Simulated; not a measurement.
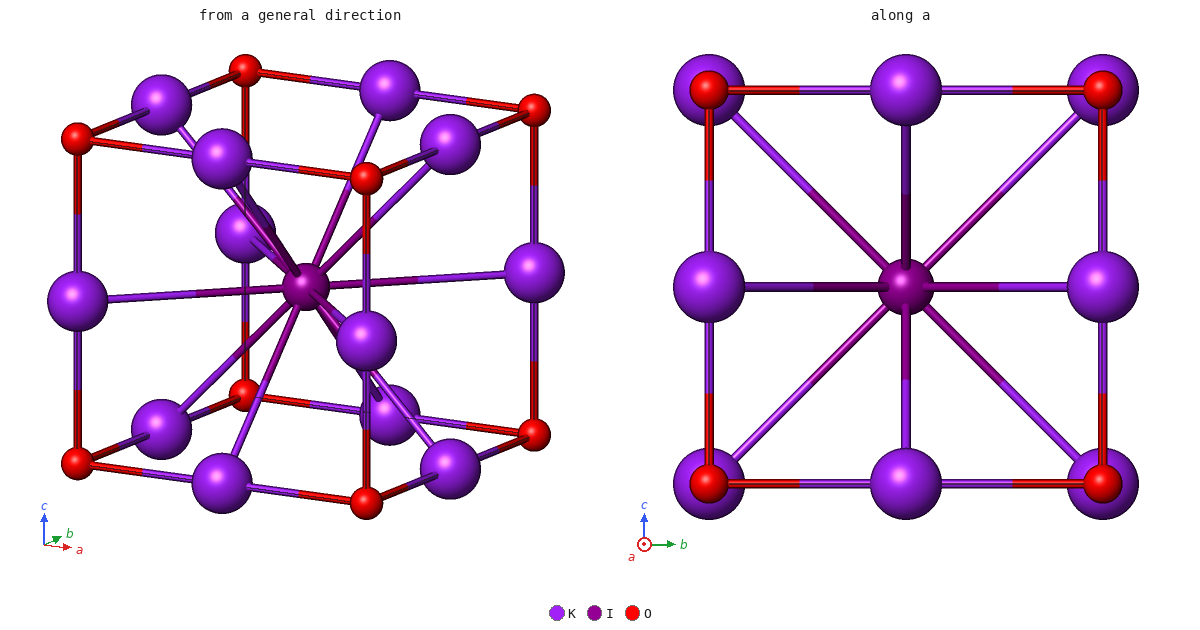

This ball-and-stick model is shown from a general direction and along the a axis. The conventional unit cell is drawn as a box.

The cell is given by a = 5.283 Å, b = 5.283 Å, c = 5.283 Å, α = 90.00°, β = 90.00°, γ = 90.00°.

Bonding distances used: I–K up to 4.45 Å, K–O up to 3.33 Å (cut-off distances).

### Count the atoms and give the formula.

K3IO. The cell holds 3 K, 1 I, 1 O, counting shared atoms by their share.

### Which prototype does it follow?

Cubic antiperovskite.

### Describe the bonded network.

The bonds build a three-dimensional framework.

The structure was taken from a structure as deposited in the Crystallography Open Database. Earlier steps of the study may have refined or changed the cell and positions. The program was used for an electronic-structure calculation on it.

Cost: the PBE single point behind this (5 atoms in its input) took 13 s of wall time on one thread of Arm Neoverse N1. The host was shared with other jobs. The program was a development build.
